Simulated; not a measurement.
**Nb₂B₃: density, localisation and related maps**

Input file:

```
crystal:
  lattice:
    - [1.6566704032, -9.7641352988, 0.0]
    - [1.6566704032, 9.7641352988, 0.0]
    - [0.0, 0.0, 3.133667055]
  atoms:
    - { symbol: Nb, position: [0.5688966422, 0.4311033578, 0.25] }
    - { symbol: Nb, position: [0.4311033578, 0.5688966422, 0.75] }
    - { symbol: Nb, position: [0.2975438161, 0.7024561839, 0.25] }
    - { symbol: Nb, position: [0.7024561839, 0.2975438161, 0.75] }
    - { symbol: B, position: [0.9770753152, 0.0229246848, 0.25] }
    - { symbol: B, position: [0.0229246848, 0.9770753152, 0.75] }
    - { symbol: B, position: [0.8843805987, 0.1156194013, 0.25] }
    - { symbol: B, position: [0.1156194013, 0.8843805987, 0.75] }
    - { symbol: B, position: [0.1650250721, 0.8349749279, 0.25] }
    - { symbol: B, position: [0.8349749279, 0.1650250721, 0.75] }
basis:
  ecutwfc: 500
kpoints:
  mp_grid: { grid: [12, 12, 12] }
  band_path:
    path:
      - [[0.0, 0.0, 0.0], [-0.5, 0.5, 0.0], [-0.25719689, 0.74280311, 0.0]]
      - [[0.25719689, 0.25719689, 0.0], [0.0, 0.0, 0.0], [0.0, 0.0, 0.5], [0.25719689, 0.25719689, 0.5]]
      - [[-0.25719689, 0.74280311, 0.5], [-0.5, 0.5, 0.5], [-0.5, 0.5, 0.0]]
      - [[0.0, 0.0, 0.0], [0.0, 0.5, 0.0], [0.0, 0.5, 0.5], [0.0, 0.0, 0.5], [-0.5, 0.5, 0.5]]
    npoints: 14
hamiltonian:
  xc: r2scan
scf:
  occupations: { method: gaussian, width: 0.1 }
  n_extra_bands: 25
output:
  forces: true
  stress: true
  eigenvalues: true
  populations: true
  dos: { projected: true, de: 0.02, nscf_kmesh: { grid: [15, 15, 15] } }
  bader: true
  write_density: true
  write_potential: true
  elf: true
  volumetric_format: npy
```

Run with:

```sh
dft run input.yaml --threads 1 --pin off --max-ram 2560MiB --backend cpu --events-out ev --progress --plain --runs-dir out
```

Below, planes, directions and counts refer to the conventional cell (a = 3.31 Å, b = 19.53 Å, c = 3.13 Å, α = 90.00°, β = 90.00°, γ = 90.00°).

Space group Cmcm; a structure taken from a database or generated by program, which may or may not match a known phase.

Method: DFT r2SCAN, scalar-relativistic, plane waves, PAW.

Core electrons are frozen (PAW), and the valence fields are smoothed inside the atomic spheres.

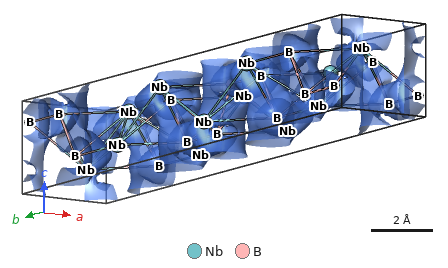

Figure 1. Isosurface of the ELF at 0.6 (blue), seen at an oblique angle. Only the valence region is drawn (cores and ρ < 0.01 e/Å³ removed). Sticks mark near contacts.

> What do the ELF domains correspond to?

The ELF exceeds this value in channels that run through the cell in one direction, counted in one cell of 20 atoms. Regions shared between cells count once. Along the contacts the grid gives the following. B–B (1.80 Å): the ELF peaks at about 0.85 between the atoms. Nb–B (2.37 Å): the ELF peaks at about 0.60 in the valence shell of B, 0.8 Å from its nucleus, and is about 0.20 at the midpoint.

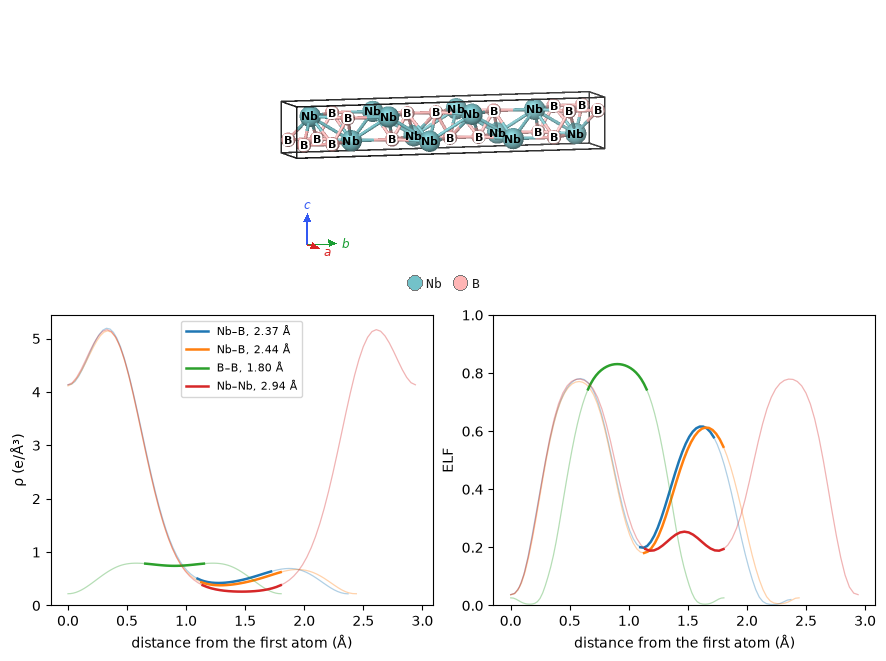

Figure 2. Valence electron density and electron localisation function along straight lines between neighbouring atoms. Thin, pale parts lie inside the atomic spheres. The structure is drawn too.

> What can be read from the curves?

Nb–B (2.37 Å): the density is about 0.44 e/Å³ at the midpoint; the ELF peaks at about 0.60 in the valence shell of B, 0.8 Å from its nucleus, and is about 0.20 at the midpoint.
Nb–B (2.44 Å): ρ is about 0.39 e/Å³ halfway; the ELF peaks at about 0.60 in the valence shell of B, 0.8 Å from its nucleus, and is about 0.20 at the midpoint.
B–B (1.80 Å): ρ at the midpoint is about 0.74 e/Å³; the ELF peaks at about 0.85 between the atoms.
Nb–Nb (2.94 Å): ρ is about 0.26 e/Å³ halfway; the ELF is about 0.25 at the midpoint: no shared electron pair shows on this line.

> Does the calculation make it a metal, or give it a gap?

It is gapless in this calculation (a metal or semimetal).

> Which way does charge flow, and how much by Bader's partition?

Electrons move from Nb towards B. Bader charges: Nb +1.08 to +1.44 and B −0.98 to −0.74 e.

The r2SCAN single point behind this (10 atoms in its input) took 9.3 min (wall time) on one thread of Arm Neoverse V2, with a peak memory of 1.9 GiB. The host was shared with other jobs. The program was a development build.
